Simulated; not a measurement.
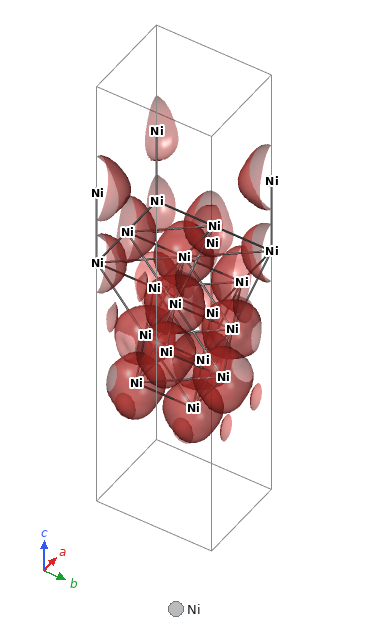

Ni (slab). Isosurface of the spin density (up minus down) at +0.03 e/Å³ (red), seen at an oblique angle. Sticks mark near contacts.

A point of a scan over the structure, not its minimum; not relaxed (largest force 1.3 eV/Å); the SCF solution may not be the lowest one; PAW files of the earlier set (soft_1); spin-polarised.

Level of theory: DFT PBE, scalar-relativistic, plane waves, PAW.

Core electrons are frozen (PAW), and the valence fields are smoothed inside the atomic spheres.

### Describe the spin distribution.

The largest spin moments sit on Ni: +0.8 μB (×13) in one cell of 13 atoms: parallel main moments (a ferromagnetic arrangement) in this solution. The cell of the calculation (13 atoms) carries 9.5 μB of net spin moment.

Timing: the PBE relaxation behind this (13 atoms in its input) needed 3.9 min on 8 threads of Arm Neoverse N1, with a peak memory of 2.7 GiB. The host was shared, and the program was a development build.
